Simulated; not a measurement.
Structure data:

```yaml
crystal:
  lattice:
    - [3.83850, 0.00000, 0.00000]
    - [-1.91925, 3.32424, 0.00000]
    - [0.00000, 0.00000, 10.39375]
  atoms:
    - { symbol: P, position: [0.00000, 0.00000, 0.22748] }
    - { symbol: As, position: [0.66667, 0.33333, 0.10586] }
    - { symbol: P, position: [0.66667, 0.33333, 0.56081] }
    - { symbol: As, position: [0.33333, 0.66667, 0.43919] }
    - { symbol: P, position: [0.33333, 0.66667, 0.89414] }
    - { symbol: As, position: [0.00000, 0.00000, 0.77252] }
```

> Describe what this structure looks like.

The stoichiometry is AsP. Space group R3m (No. 160), lattice rhombohedral (trigonal R). Counting shared atoms by their share gives 3 As, 3 P, or 6 atoms. P is linked to three As in a trigonal pyramidal arrangement at 2.55 Å. Each As atom has three P in a trigonal pyramidal arrangement at 2.55 Å around it. The bonds build AsP layers parallel to (001).

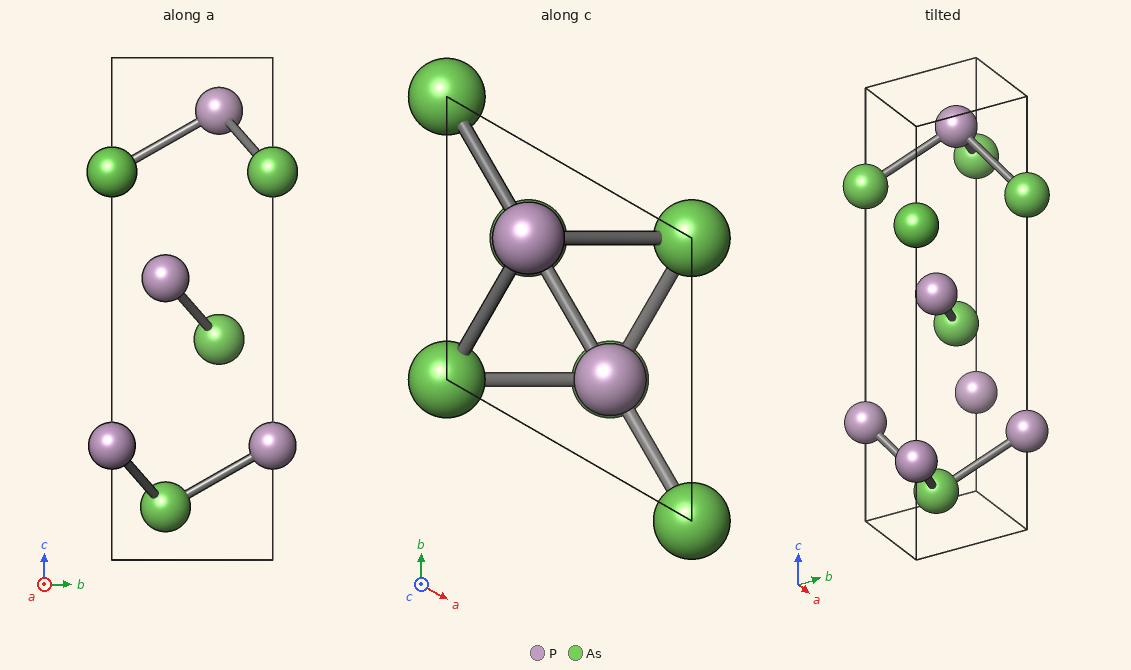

An orthographic ball-and-stick view of the structure, along the a axis, along the c axis and slightly off an axis. The frame is the conventional unit cell; atoms at its boundary are shown with their periodic copies.

The initial geometry was a structure listed in the Materials Project. Earlier steps of the study may have refined or changed the cell and positions. It was the input of a calculation with the program.

At this level of theory the cell isn't at rest (stretched, at -8 GPa and force components up to 0.7 eV/Å), so its distances can differ from those at equilibrium, the more so the softer the solid.

Run time: the PBE single point behind this (2 atoms in its input) took 6.9 s of wall time on one thread (processor not recorded). Launch command: `dft run input.yaml --threads 1 --pin off --max-ram 1331MiB --backend cpu --events-out ev --progress --plain --runs-dir out`. The program was a development build.
